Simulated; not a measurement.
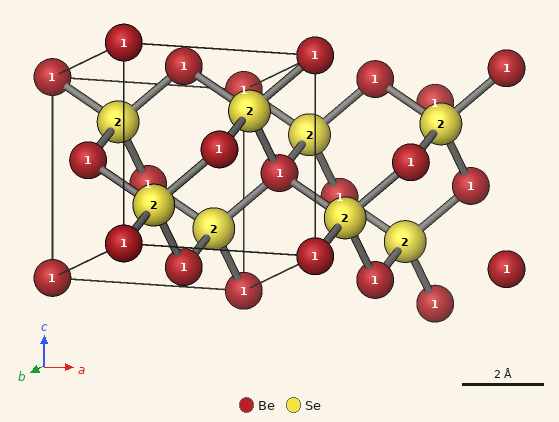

This is a symmetric starting cell of BeSe. The picture is a ball-and-stick view of the conventional cell (4 times the calculation's cell), repeated 2 × 1 × 1 with one cell outlined, seen from a free direction. Lengths and directions refer to the drawn axes.

These are results of an electronic-structure code, DFT PBE, scalar-relativistic, plane waves, PAW, not measurements. Set-up: plane-wave cutoff 420 eV; k-point mesh 8 × 8 × 8; occupations gaussian; smearing width 0.02 eV; no spin polarisation.

The variant: All lengths are scaled by −1.4 % (volume −4.0 %), the atoms keeping their fractional coordinates. No relaxation follows. The starting cell wasn't computed here and needn't be at equilibrium, so the pressure needn't be due to the change alone.

Predict the response.

The pressure is 9.6 GPa (not all of it need come from the change, since the unchanged cell can be under pressure at this level too). All forces vanish by symmetry. Near-neighbour distances before and after: Be–Se 2.195 → 2.165 Å. The space group stays F-43m (No. 216).

Drawn alike, the variant:

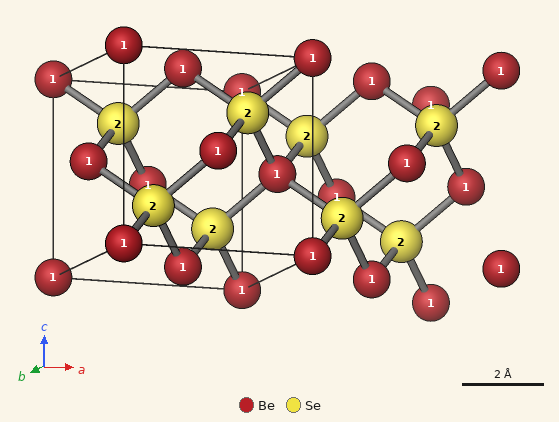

Cost: the PBE single point behind this (2 atoms in its input) took 2.8 s (wall time) on one thread (processor not recorded). The command was `dft run input.yaml --threads 1 --pin off --max-ram 1331MiB --backend cpu --events-out ev --progress --plain --runs-dir out`. The program was a development build.
